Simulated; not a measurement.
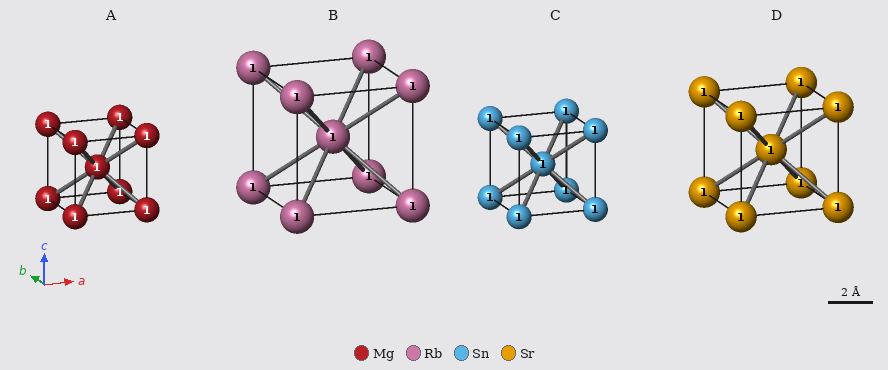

One structure type (space group Im-3m for the parent) with different elements on its sites, each relaxed in cell and atoms to zero pressure (within 0.1 GPa). Style: ball-and-stick. Shown: the conventional cell (2 times the calculation's cell), slightly off an axis. Lengths and directions refer to the drawn axes.

Method: DFT r2SCAN, scalar-relativistic, plane waves, PAW. Set-up: plane-wave cutoff 500 eV; occupations gaussian; smearing width 0.1 eV; no spin polarisation. The k-mesh is chosen for each cell (16×16×16, 10×10×10, 12×12×12).

Q: Give the formulas, and rank the crystals by volume per atom, smallest first.

A: A = Mg (22.6 Å³), C = Sn (27.0 Å³), D = Sr (55.6 Å³), B = Rb (94.3 Å³).

Timing: 4 of the runs behind this (r2SCAN cell relaxation) took 13 to 47 s of wall time each, on one thread of Arm Neoverse N1. The hosts were shared, so the times are rough. The program was a development build.
